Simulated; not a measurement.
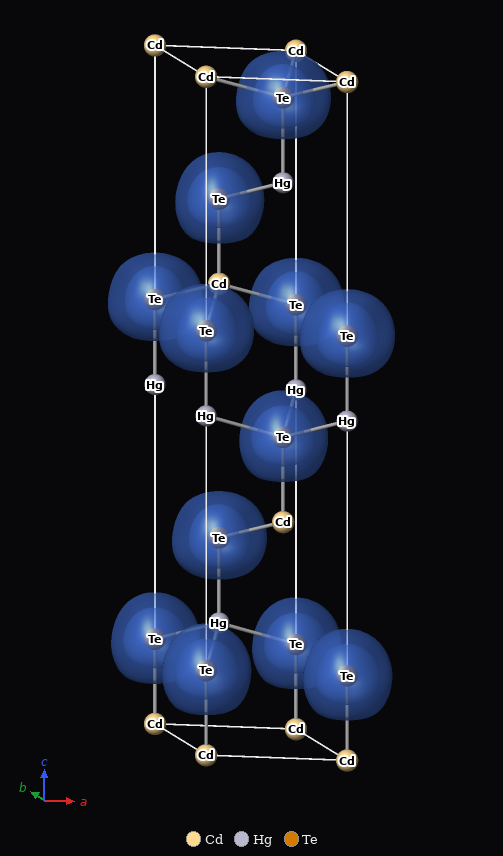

Figure. CdHgTe$_{2}$. Isosurface of the ELF at 0.55 (blue), seen slightly off an axis. Only the valence region is drawn (cores and ρ < 0.01 e/Å³ removed). Sticks mark near contacts.

Space group R3m; a cell that goes back to a database of computed crystals (as listed there, or changed since), not necessarily the ambient phase; computed pressure about −2 GPa in this cell.

Computed with DFT PBEsol, scalar-relativistic, plane waves, PAW.

Core electrons are frozen (PAW), and the valence fields are smoothed inside the atomic spheres.

### Describe the localisation domains.

The ELF exceeds this value in six regions wrapped around Te (the valence shell of each), counted in one cell of 12 atoms. Any copies at cell faces, edges or corners count once. Along the contacts the grid gives the following. Cd–Te (2.87 Å): the ELF is about 0.50 at the midpoint and 0.15 at its lowest between the atoms. Hg–Te (2.88 Å): the ELF is about 0.40 at the midpoint and 0.25 at its lowest between the atoms.

### Does the calculation make it a metal, or give it a gap?

It is metallic or semimetallic at this level of theory: no gap opens.

Run time: the PBEsol single point behind this (4 atoms in its input) took 6.4 min of wall time on one thread of AMD EPYC 7R13 (Zen 3). Launch command: `dft run input.yaml --threads 1 --pin off --max-ram 2560MiB --backend cpu --events-out ev --progress --plain --runs-dir out`. The host was shared, and the program was a development build.
